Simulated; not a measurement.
# Zn24O23 (cell charge +2, with a compensating background) (cell with a defect): what the fields show

```
Zn O
1.0
    -3.27939    5.68007    5.29323
    -3.27939   -5.68007    5.29323
     6.55878    0.00000    5.29323
Zn O
24 23
Direct
  0.30404 0.63737 0.47070
  0.66613 0.49777 0.33137
  0.00238 0.83235 0.67048
  0.16444 0.49804 0.83279
  0.49902 0.83715 0.16905
  0.16470 0.99946 0.33111
  0.50382 0.33572 0.66569
  0.83810 0.66714 0.00079
  0.83412 0.17143 0.50047
  0.33381 0.16746 0.00477
  0.66501 0.99834 0.83168
  0.00005 0.33339 0.16672
  0.33202 0.49466 0.16351
  0.67107 0.32904 0.00329
  0.99685 0.66535 0.32799
  0.16133 0.33018 0.49869
  0.50962 0.63945 0.87911
  0.16788 0.83508 0.00290
  0.50175 0.16957 0.33455
  0.83624 0.50121 0.66842
  0.83662 0.00440 0.16238
  0.30611 0.04578 0.67629
  0.71244 0.84296 0.47278
  0.99571 0.16995 0.83773
  0.79141 0.62405 0.46025
  0.12544 0.95983 0.79553
  0.29072 0.62691 0.95807
  0.62650 0.96219 0.29211
  0.29358 0.12474 0.45739
  0.62886 0.45877 0.79317
  0.95996 0.79562 0.12650
  0.95983 0.29329 0.62895
  0.46228 0.29316 0.12662
  0.79072 0.12406 0.95739
  0.12829 0.46163 0.29496
  0.46030 0.62691 0.29033
  0.79417 0.46095 0.12593
  0.12367 0.79364 0.46024
  0.29357 0.45700 0.62697
  0.62718 0.79353 0.96113
  0.29388 0.96009 0.12732
  0.62676 0.29398 0.46055
  0.96065 0.62722 0.79343
  0.95927 0.12750 0.29429
  0.46020 0.12780 0.79384
  0.79447 0.96051 0.62687
  0.12762 0.29260 0.96084
```

Level of theory: DFT PBE, scalar-relativistic, plane waves, PAW.

In a PAW calculation such maps are meaningful between the atoms, not at the nuclei.

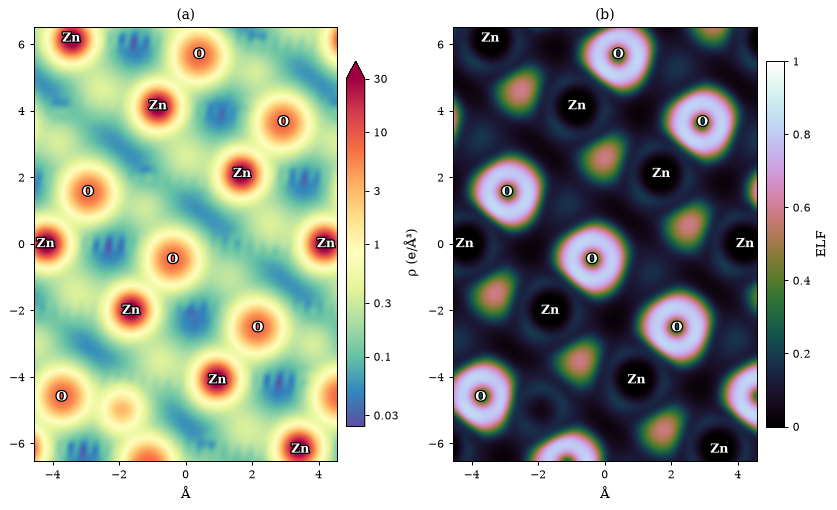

Figure 1. (a) valence charge density (pseudo); (b) ELF on the (101̄) plane of the calculation cell.

> Read the bonding off the picture.

The plane passes through Zn and O nuclei. Atoms just off the plane (Zn, 0.5 Å away and O, 0.9 Å away) can leave unmarked features too. Zn–O (1.99 Å): ρ is about 0.58 e/Å³ halfway; the ELF peaks at about 0.85 in the valence shell of O, 0.6 Å from its nucleus, and is about 0.25 at the midpoint: no localised pair shows between them. Between the atoms the lowest density in this plane is 0.02 e/Å³.

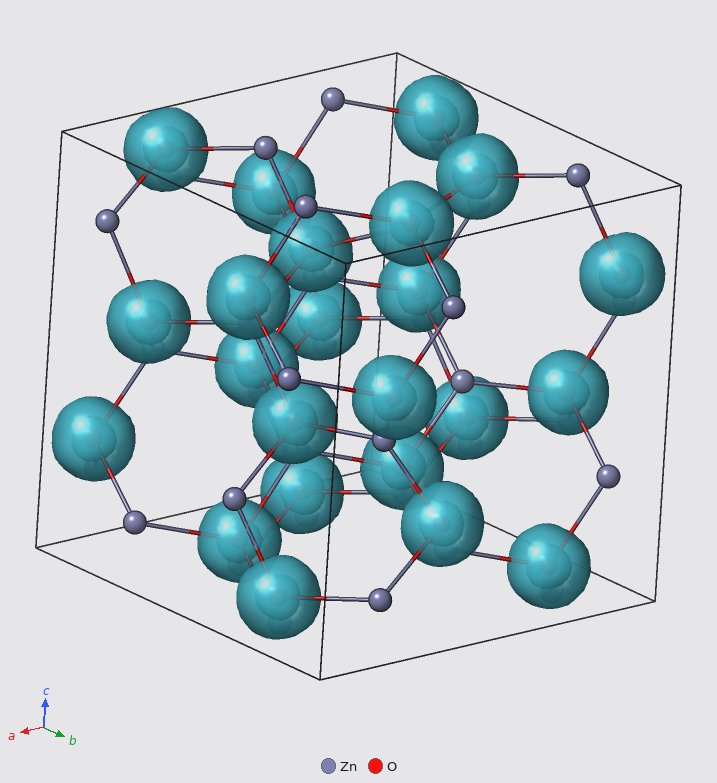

Figure 2. Isosurface of the electron localisation function at 0.75 (cyan), seen at an oblique angle. Only the valence region is drawn (cores and ρ < 0.01 e/Å³ removed). Sticks mark near contacts.

> Identify the bonds, lone pairs and shells in this picture.

The surface consists of 23 regions wrapped around O (the valence shell of each), counted in one cell of 47 atoms. Any copies at cell faces, edges or corners count once.


Zn–O (1.91 Å): the ELF peaks at about 0.80 in the valence shell of O, 0.6 Å from its nucleus, and is about 0.30 at the midpoint; no localised pair shows between them. Zn–O (1.97 Å): the ELF peaks at about 0.85 in the valence shell of O, 0.6 Å from its nucleus, and is about 0.25 at the midpoint; no shared electron pair shows on this line.

> Does the calculation give a band gap?

It is gapped, with a Kohn–Sham gap of 0.63 eV at the computed k-points (the band edges may lie off the mesh, which would make the gap smaller).

Time and hardware: the PBE relaxation behind this (47 atoms in its input) took 5.8 min on 4 threads of Arm Neoverse V1, with a peak memory of 3.3 GiB. Launch command: `dft run input.yaml --threads 4 --pin off --max-ram 10240MiB --backend cpu --events-out ev --progress --plain --runs-dir out`. The host was shared, and the program was a development build.
